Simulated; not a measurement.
## Geometry relaxation of Be

Be (P6₃/mmc, 2 atoms in the cell), computed with DFT r2SCAN, scalar-relativistic, plane waves, PAW, no spin polarisation.

The structure derives from an entry of the Crystallography Open Database. It belongs to a series of runs on one base structure; here: volume × 1.06, shape and atoms relaxed.

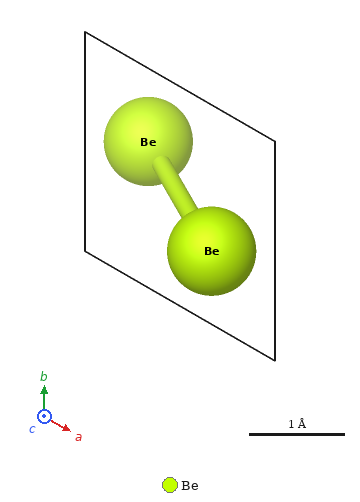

The input geometry (ball-and-stick view of the cell of the calculation, along the c axis).

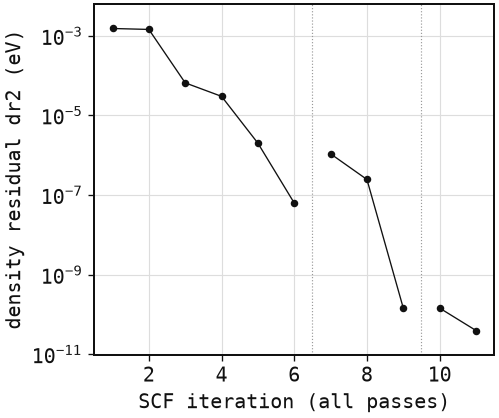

Convergence of the self-consistent field: density residual dr2 against the SCF iteration. The dotted lines part the SCF passes of the relaxation: geometry steps, rejected trials and re-solves on a re-selected basis. The passes take 6, 3 and 2 iterations.

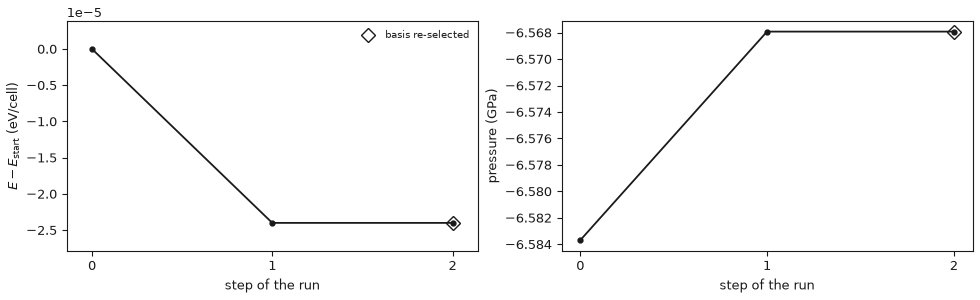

Progress of the relaxation, step by step (the first geometry is step 0 here and step 1 in the log). The atoms keep their places relative to the cell (all moves are under 0.005 Å). The space group stays P6_3/mmc (No. 194). Over 1 geometry step the energy falls by next to nothing (0.0 meV per cell of the calculation). All forces vanish by symmetry, so only the cell relaxes. Pressure: −6.58 GPa at the start and −6.57 GPa at the end. A last SCF at the same geometry on a re-selected plane-wave basis shifts the energy by next to nothing (0.0 meV per cell of the calculation). (Atoms are counted from 1 in the order of the input.)

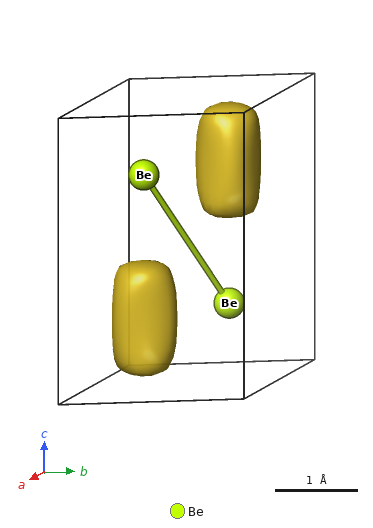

Isosurface of the electron localisation function at 0.7 (yellow), seen slightly off an axis. Core shells and regions of very low density are left out. Sticks mark near contacts. The outline is the cell set on symmetry axes. Values along some short contacts: Be–Be (2.25 Å): the ELF peaks at about 0.65 between the atoms. Be–Be (2.31 Å): the ELF peaks at about 0.60 between the atoms. In a PAW calculation such maps are meaningful between the atoms, not at the nuclei.

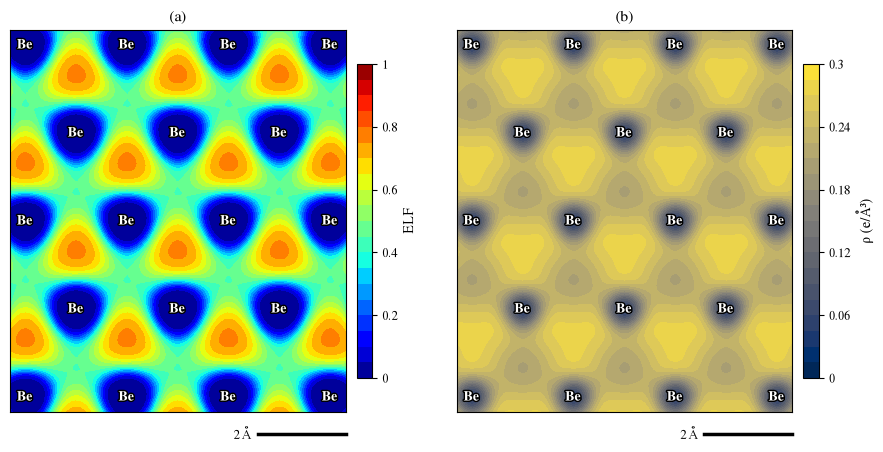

(a) ELF; (b) valence charge density (pseudo) on the (001) plane of the conventional cell. The section cuts through Be sites. Be–Be (2.31 Å): ρ at the midpoint is about 0.25 e/Å³; the ELF peaks at about 0.60 between the atoms. Away from the nuclei the density in this plane falls to 0.21 e/Å³ at its lowest.

The input that produced these results follows, with the program's output.

The input
```yaml
crystal:
  lattice:
    - [2.3095395568, 0.0, 0.0]
    - [-1.1547697784, 2.0001199272, 0.0]
    - [0.0, 0.0, 3.6296898944]
  atoms:
    - { symbol: Be, position: [0.3333333333, 0.6666666667, 0.25] }
    - { symbol: Be, position: [0.6666666667, 0.3333333333, 0.75] }
basis:
  ecutwfc: 500
kpoints:
  mp_grid: { grid: [24, 24, 12] }
hamiltonian:
  xc: r2scan
scf:
  occupations: { method: gaussian, width: 0.1 }
output:
  forces: true
  stress: true
  eigenvalues: true
  write_density: true
  write_potential: true
  elf: true
  volumetric_format: npy
relax:
  adjacent_minimum: "off"
  f_tol: 0.01
  max_steps: 30
  cell: { stress_tol: 0.1, fix: [volume] }
```

Run as:
```bash
dft run input.yaml --threads 1 --pin off --max-ram 2560MiB --backend cpu --events-out ev --progress --plain --runs-dir out
```

Output
```
Engine: dft, aarch64-unknown-linux-gnu
Pseudopotentials: kind: paw
Pseudopotential: Be, paw, valence charge 2, recommended cutoff 500 eV (meta_gga), Be.paw
Functional definition: r2SCAN
  parameter k0 = 0.174
  parameter k1 = 0.065
  parameter a1 = 4.9479
  exchange = r2scan_x(k0 = k0, k1 = k1, a1 = a1)
  correlation = r2scan_c
Crystal: 2 atoms, lattice volume = 16.767 Å³
Basis set: ecut = 500 eV, 415 PW (Γ), exchange–correlation on 72×72×108 points (64 copies of the dense FFT grid, shifted against one another)
Bands: 6, of which v1, the nominal top of the filled ones, is band 2 counted from 1 (1 counted from 0)
Symmetry: 24 space group operations
Space group: P63/mmc (ITA 194), of the structure as read, at distance tolerance 2.6e-5 Å
k-points: 427 of 6912
Non-local potential: Be, projectors of the file, l = 0: 2, l = 1: 2, l = 2: 1
PAW form: soft (Blöchl's): semilocal exchange-correlation on the pseudo side does not see the compensation charge
PAW frozen core: Be, regenerated for the run's functional (the file was generated under x = pbe(κ = 0.804, μ = 0.2195149727645171), c = pbe(β = 0.06672455060314922))
PAW one-centre angular grid: Be, 302 points (default); XC on 255 of its mesh's 2635 points in the sphere
Initial density: superposition of atomic densities (neutral atoms: chi_scale 0, normalization atom), corrected by the library's trained network
Initial wavefunctions: pseudopotential atomic-orbital guess
Functional: x = r2scan, c = r2scan; τ floored in thin density (d = 2e-4 eV/Å³)
SCF iter   1: F=—  HF=-186.639212 eV  |F-HF|=—  |Δ(HF+E_count)|=         —  Δρ=3.46e-3  dr2=1.52e-3  dr2_τ=5.07e-2  ethr=1.77e-3  ⟨swp⟩=5.6  Hψ=23390  notcnv=0
preconditioner: auto → none  [metal: Δε(μ)=0.062 eV  Ē_g=13.194 eV  σ=0.100 eV  W_gap=0.34  n_scr=2 (ndim 8)  ℏωp=18.1 eV  f_vac=0.000  D(μ)=0.20/eV (n_scr^D=0)  sad-step TF]
SCF iter   2: F=—  HF=-186.651911 eV  |F-HF|=—  |Δ(HF+E_count)|=   1.27e-2  Δρ=3.29e-3  dr2=1.44e-3  dr2_τ=5.29e-6  ethr=3.81e-5  ⟨swp⟩=2.0  Hψ=8536  notcnv=0  defer=4
SCF iter   3: F=—  HF=-186.651755 eV  |F-HF|=—  |Δ(HF+E_count)|=   1.55e-4  Δρ=7.25e-4  dr2=6.55e-5  dr2_τ=4.83e-6  ethr=3.60e-5  ⟨swp⟩=1.0  Hψ=2558  notcnv=0  defer=4
SCF iter   4: F=—  HF=-186.651748 eV  |F-HF|=—  |Δ(HF+E_count)|=   7.49e-6  Δρ=4.67e-4  dr2=3.00e-5  dr2_τ=6.90e-7  ethr=1.64e-6  ⟨swp⟩=1.0  Hψ=2558  notcnv=0  defer=4
SCF iter   5: F=—  HF=-186.651743 eV  |F-HF|=—  |Δ(HF+E_count)|=   4.83e-6  Δρ=1.20e-4  dr2=2.00e-6  dr2_τ=7.30e-9  ethr=7.49e-7  ⟨swp⟩=1.0  Hψ=2558  notcnv=0  defer=4
SCF iter   6: F=-186.651742 eV  HF=-186.651742 eV  |F-HF|=1.33e-8  |Δ(HF+E_count)|=   4.27e-7  Δρ=2.12e-5  dr2=6.27e-8  dr2_τ=2.45e-10  ethr=2.50e-9  ⟨swp⟩=5.1  Hψ=9939  notcnv=0
SCF 1 converged in 6 iterations: F = -186.651742 eV  dr2 = 6.27e-8
  greatest PAW one-centre occupation: 0.351 electrons in one spin orbital (limit 2), on the Be atom at site 1 (counted from 0), in its partial waves of l = 0
relax step   1: F+E_penalty+E_count = -186.65174243 eV  Δ(F+E_penalty+E_count) = +0.000e0 eV  max|allowed force component| = 1.758e-16 eV/Å  Δτ_max = 0.0000 Å  P = -6.584 GPa  Ω = 16.767 Å³  fix = [volume]  reactions: volume -6.584 GPa  (6 SCF iters, dr2 threshold 1.00e-7 eV, accepted)
Basis set: ecut = 500 eV, 439 PW (Γ), exchange–correlation on 72×72×108 points (64 copies of the dense FFT grid, shifted against one another)
Initial density: handed on by an earlier stage of this run
Initial wavefunctions: those handed on with the density
iter 1 solved again at ethr=2.81e-8 eV; its pass at ethr=3.10e-3 eV (dr2=1.12e-6 eV) is discarded
SCF iter   1: F=—  HF=-186.651766 eV  |F-HF|=—  |Δ(HF+E_count)|=         —  Δρ=9.11e-5  dr2=1.08e-6  dr2_τ=1.78e-8  ethr=2.81e-8  ⟨swp⟩=2.7  Hψ=25170  notcnv=0
preconditioner: auto → none  [metal: Δε(μ)=0.056 eV  Ē_g=13.266 eV  σ=0.100 eV  W_gap=0.30  n_scr=2 (ndim 8)  ℏωp=18.1 eV  f_vac=0.000  D(μ)=0.20/eV (n_scr^D=0)]
SCF iter   2: F=—  HF=-186.651766 eV  |F-HF|=—  |Δ(HF+E_count)|=   9.31e-8  Δρ=4.37e-5  dr2=2.45e-7  dr2_τ=6.51e-10  ethr=2.70e-8  ⟨swp⟩=1.0  Hψ=2562  notcnv=0
SCF iter   3: F=-186.651766 eV  HF=-186.651766 eV  |F-HF|=1.33e-10  |Δ(HF+E_count)|=   2.90e-9  Δρ=1.39e-6  dr2=1.44e-10  dr2_τ=1.41e-12  ethr=5.00e-9  ⟨swp⟩=6.0  Hψ=8364  notcnv=0
SCF 2 converged in 3 iterations: F = -186.651766 eV  dr2 = 1.44e-10
relax step   2: F+E_penalty+E_count = -186.65176629 eV  Δ(F+E_penalty+E_count) = -2.386e-5 eV  max|allowed force component| = 1.388e-16 eV/Å  Δτ_max = 0.0000 Å  P = -6.568 GPa  Ω = 16.767 Å³  energy of the carried Pulay correction = -4.864e-9 eV  fix = [volume]  reactions: volume -6.568 GPa  (3 SCF iters, dr2 threshold 2.00e-7 eV, accepted)
Initial wavefunctions: pseudopotential atomic-orbital guess (no wavefunctions were taken with the density)
iter 1 solved again at ethr=2.79e-9 eV; its pass at ethr=3.10e-3 eV (dr2=1.12e-7 eV) is discarded
SCF iter   1: F=—  HF=-186.651766 eV  |F-HF|=—  |Δ(HF+E_count)|=         —  Δρ=1.40e-6  dr2=1.44e-10  dr2_τ=1.44e-12  ethr=2.79e-9  ⟨swp⟩=3.1  Hψ=31184  notcnv=0
SCF iter   2: F=-186.651766 eV  HF=-186.651766 eV  |F-HF|=3.28e-11  |Δ(HF+E_count)|=  1.04e-10  Δρ=7.36e-7  dr2=3.94e-11  dr2_τ=6.41e-13  ethr=2.00e-12  ⟨swp⟩=4.0  Hψ=10932  notcnv=0
SCF 3 converged in 2 iterations: F = -186.651766 eV  dr2 = 3.94e-11
relax step   3: F+E_penalty+E_count = -186.65176629 eV  Δ(F+E_penalty+E_count) = -1.586e-9 eV  max|allowed force component| = 1.665e-16 eV/Å  Δτ_max = 0.0000 Å  P = -6.568 GPa  Ω = 16.767 Å³  fix = [volume]  reactions: volume -6.568 GPa  stress off target by 4.46e-3 GPa on what of the cell is left free  SCF on the basis re-selected at this cell (its energy is not comparable with the rows above)  (2 SCF iters)
basis re-selected at this cell: Δ(F+E_penalty+E_count) = -1.586e-9 eV, ΔP = -0.000 GPa vs the last step (what re-selecting the basis moved, of the pressure what is left beyond the Pulay correction that the steps carried, after the strain that the cell walked since its last selection, with what the two solves' SCF thresholds leave and, on support functions, any second-order correction that the steps lacked; it is no measure of the basis error at this ecutwfc). This SCF's stress stands 4.46e-3 GPa from its target on what of the cell is left free (relax.cell.stress_tol is 1.00e-1 GPa) and its largest allowed force component is 1.67e-16 eV/Å (relax.f_tol is 1.00e-2 eV/Å): within both
SCF converged after 2 iterations
Free energy (F): -186.651766 eV
Harris-Foulkes:  -186.651766 eV  (|F-HF|=3.28e-11)
Internal energy: -186.650790 eV  (E = F + TS)
E sigma→0 (E₀):  -186.651278 eV
Entropy (-TS):   -0.000977 eV (-0.488 meV/atom)
Fermi energy:    7.649179 eV
--- Per-component energies (eV) ---
  E_band       = 9.731720
  E_kinetic    = 40.262295
  E_local      = 5.856906  (includes V_loc(G=0)·N_el)
  E_nonlocal   = 8.169255
  E_hartree    = 0.085454
  E_xc         = -37.414658
  E_vxc        = -43.910665  (∫ρ·V_xc dr)
  E_paw        = -121.715496  (= ΣΔE_a)
  E_vpaw       = -2.549600  (= ΣTr[D̂ρ^β])
  E_aug_tail   = -0.000001  (compensation charges beyond the density's cutoff)
  E_vtau       = 1.732623  (kinetic-family band-sum trace: ∫τ·v_τ [+ j·A + Jᵃ·Aᵃ] dr)
  E_ewald      = -81.870490
  E_core_change = -0.024054  (= ΣΔE_core)
  E_smearing   = -0.000977  (= −TS)
  E_closure    = 0.000000  (closes the sum)
  Σ components = -186.651766   (vs F -186.651766, Δ=0.00e0)
--- Forces (eV/Å), atoms counted from 1 ---
  atom   1  Be     0.00000000     0.00000000     0.00000000
  atom   2  Be     0.00000000    -0.00000000     0.00000000
  max |Σ_I F_I| component: 3.70e-17 eV/Å
--- Stress (GPa, compression-positive) ---
       -6.570154      -0.000000       0.000000
       -0.000000      -6.570154       0.000000
        0.000000       0.000000      -6.563464
  P = ⅓ Tr σ = -6.5679 GPa (-65.679 kbar)
--- Band table (eV; the first three rows and the last of 427) ---
  k-point 0: bands = ["-4.2058", "3.1943", "8.6225", "24.2330", "24.2330", "27.1859"]
  k-point 1: bands = ["-4.1418", "2.7916", "9.1694", "24.2907", "24.2907", "27.1708"]
  k-point 2: bands = ["-3.9498", "1.8869", "10.5052", "24.4612", "24.4612", "27.1135"]
  k-point 426: bands = ["6.5812", "6.5812", "8.0330", "8.0330", "13.8287", "13.8287"]
--- Relaxed structure (2 steps of the walk, 2 accepted, 1 SCFs on fresh bases) ---
  F+E_penalty+E_count = -186.65176629 eV   max|allowed force component| = 1.665e-16 eV/Å   (the final SCF, on the basis selected at the relaxed cell)
  cell:  # Å, volume = 16.7668 Å³
    - [2.31067572778646, 0.0, 0.0]
    - [-1.15533786389323, 2.0011038801711702, 0.0]
    - [0.0, 0.0, 3.62612129800511]
  atoms:
    - { symbol: Be, position: [0.3333333333333333, 0.6666666666666666, 0.24999999999999997] }
    - { symbol: Be, position: [0.6666666666666666, 0.3333333333333333, 0.7499999999999999] }
```

Trajectory as extended XYZ (Å, eV, eV/Å), 3 frames, from step=1 to step=3
```
2
Lattice="2.3095 0.0000 0.0000 -1.1548 2.0001 0.0000 0.0000 0.0000 3.6297" Properties=species:S:1:pos:R:3:forces:R:3 step=1 energy=-186.65174 pressure_GPa=-6.58
Be    0.0000    1.3334    0.9074    0.0000   0.0000   0.0000
Be    1.1548    0.6667    2.7223    0.0000   0.0000   0.0000
2
Lattice="2.3107 0.0000 0.0000 -1.1553 2.0011 0.0000 0.0000 0.0000 3.6261" Properties=species:S:1:pos:R:3:forces:R:3 step=2 energy=-186.65177 pressure_GPa=-6.57
Be    0.0000    1.3341    0.9065    0.0000   0.0000   0.0000
Be    1.1553    0.6670    2.7196    0.0000   0.0000   0.0000
2
Lattice="2.3107 0.0000 0.0000 -1.1553 2.0011 0.0000 0.0000 0.0000 3.6261" Properties=species:S:1:pos:R:3:forces:R:3 step=3 energy=-186.65177 pressure_GPa=-6.57
Be    0.0000    1.3341    0.9065    0.0000   0.0000   0.0000
Be    1.1553    0.6670    2.7196    0.0000   0.0000   0.0000
```

Summary

| quantity | value |
| --- | --- |
| outcome | converged |
| space group (tolerance 0.01 Å) | P6₃/mmc (194) |
| electrons treated | 4 |
| free energy | −186.6518 eV |
| Fermi energy | 7.649 eV |
| gap on the k-point mesh | none (metallic) |
| pressure | −6.57 GPa |
| final volume | 16.77 Å³ |
| largest force (length of the vector) at the end | under 0.001 eV/Å |
| final cell | a = 2.311 Å, b = 2.311 Å, c = 3.626 Å, α = 90.00°, β = 90.00°, γ = 120.00° |
| hardware | 1 thread of Arm Neoverse V1, 24 GiB of memory available, shared host |
| wall time | 21 s |
| peak memory | 0.39 GiB |

Notes

The cell is under a tension of 6.6 GPa at this level, so it is not at its volume of zero pressure.
